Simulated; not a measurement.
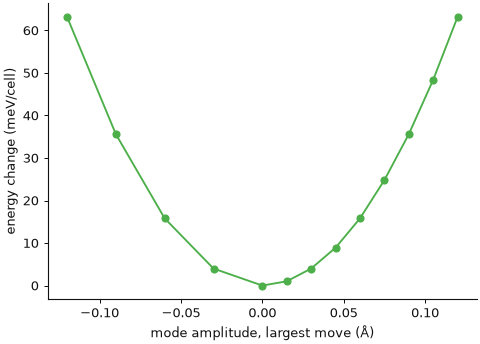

Plotted: energy change against mode amplitude for SnSe₂, space group P-3m1 (No. 164).

Structure:
```
CELL_PARAMETERS angstrom
3.83905 0.00000 0.00000
-1.91952 3.32471 0.00000
0.00000 0.00000 6.01163
ATOMIC_POSITIONS crystal
Sn 0.00000 0.00000 0.00000
Se 0.33333 0.66667 0.26515
Se 0.66667 0.33333 0.73485
```

Displacement pattern for amplitude 1 (x, y, z for each atom, in the order of the cell):
| atom | x | y | z |
| --- | --- | --- | --- |
| Sn1 | 0.00 | 0.00 | 0.00 |
| Se2 | 1.00 | 0.00 | 0.00 |
| Se3 | −1.00 | 0.00 | 0.00 |

Calculation: a normal mode of the cell frozen into a crystal at growing amplitude, by plane-wave density functional theory with PAW datasets, free energies less that of the undisturbed cell; scalar-relativistic. Level: PBE with D3(BJ), no spin polarisation.

```csv
setting,value
wave cutoff,420 eV
k mesh,12×12×6
occupations,Gaussian
smearing width,0.03 eV
k shift,"(0, 0, 0) (mesh steps)"
start,relaxed
```

The points at mode amplitude −0.09, −0.03, 0.06 and 0.12 follow from computed ones by symmetry.

Does the undistorted structure sit at the bottom of the curve?

Answer. Yes: the energy rises on both sides of the starting structure, which is therefore a minimum along this path.

What does the calculation give for the harmonic force constant k (E = k x²/2 near the start)?

Answer. 8.81 eV/Å².

What does the calculation give for the phonon wavenumber?

Answer. 123 cm⁻¹.

Timing: 9 of the runs behind this (PBE+D3(BJ) single point; inputs of 3 atoms) needed 2.6 to 65 s of wall time each (median 50 s), on 2 threads of Intel Xeon 6975P-C (Granite Rapids) or Intel Xeon at 2.5 GHz (Skylake/Cascade Lake). Launch command: `dft run input.yaml --threads 2 --pin off --max-ram 5120MiB --backend cpu --events-out ev --progress --plain --runs-dir out`. The hosts were shared, so the times are rough. The program was a development build.
